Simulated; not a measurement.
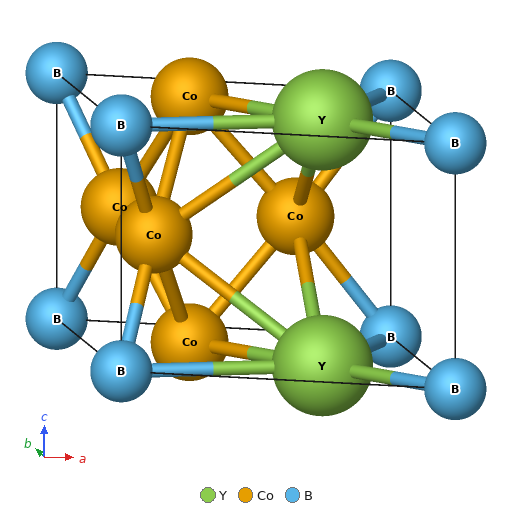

System: YCo₄B, space group P-6m2 (No. 187). The picture shows the cell.

Starting cell:
```
CELL_PARAMETERS angstrom
4.99235 0.00000 0.00000
-2.49617 4.32350 0.00000
0.00000 0.00000 3.50456
ATOMIC_POSITIONS crystal
Y 0.66667 0.33333 0.00000
Co 0.68459 0.84230 0.50000
Co 0.15770 0.84230 0.50000
Co 0.15770 0.31541 0.50000
Co 0.33333 0.66667 0.00000
B 0.00000 0.00000 0.00000
```

Calculation: several magnetic starts of one crystal ranked at fixed atoms, signs over the magnetic atoms (u up, d down); plane-wave DFT of a periodic cell. Level: PBE.

| setting | value |
| --- | --- |
| cell charge | 0 e |
| exact exchange fraction | 0 |
| potentials | PAW default |
| wave cutoff | 420 eV |
| k mesh | 12x12x10 |
| occupation rule | Gaussian |
| occupation width | 0.1 eV |

Describe the result: the energy above the lowest of each magnetic start. The cases: non-magnetic; ferromagnetic; parallel large.

Among these starts the lowest are ferromagnetic and parallel large, which are equal within what the calculation resolves; non-magnetic is 39.3 meV/atom higher.

```tsv
magnetic start	energy above the lowest (meV/atom)	largest site moment (μB)	final order
non-magnetic	39.3	0.000	non-magnetic
ferromagnetic	0.0	1.534	ferromagnetic
parallel large	0.0	1.534	ferromagnetic
```

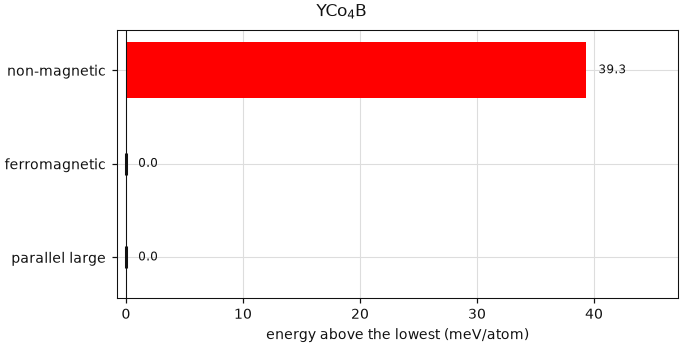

Time and hardware: 3 timed runs behind this (PBE single point; inputs of 6 atoms) took 46 s to 3.1 min of wall time each, on one thread of Arm Neoverse V2. Launch command: `dft run input.yaml --threads 1 --pin off --max-ram 2560MiB --backend cpu --events-out ev --progress --plain --runs-dir out`. The hosts were shared with other jobs. The program was a development build.
